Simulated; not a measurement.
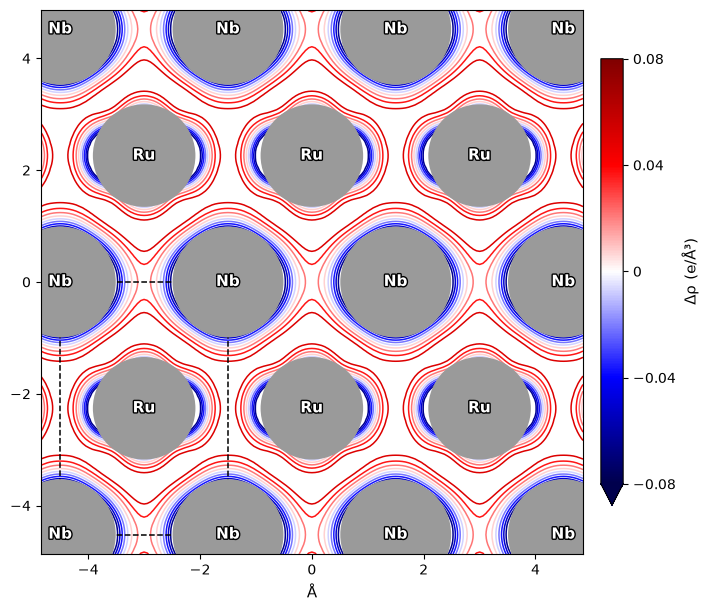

Figure 1: NbRu. Density of the crystal less the sum of free-atom densities: a map on the (011) plane of the conventional cell, with grey discs over the atomic cores. Cores are masked to 1.0 Å (Nb) and 0.9 Å (Ru).

Space group P4/mmm; the calculation finds a residual pressure of about 5 GPa at this fixed cell.

The calculation used DFT PBEsol, scalar-relativistic, plane waves, PAW.

In a PAW calculation such maps are meaningful between the atoms, not at the nuclei.

**What does the deformation density say about the bonding?**

Nb–Ru (2.71 Å): Δρ is +0.06 e/Å³ at the midpoint.
Nb–Nb (3.00 Å): Δρ is +0.03 e/Å³ at the midpoint.
Ru–Ru (3.00 Å): Δρ is +0.06 e/Å³ at the midpoint.
Over the whole cell, outside the masked cores, the largest gain, 0.07 e/Å³, lies 1.7 Å from a ruthenium nucleus and 1.8 Å from a niobium one, and the largest loss lies at the edge of the masked core of Ru.
The rearranged charge, half the integral of |Δρ|, is about 0.42 e an atom.

The run took 31 s on 1 thread of Arm Neoverse N1 (shared host), peak memory 0.39 GiB.
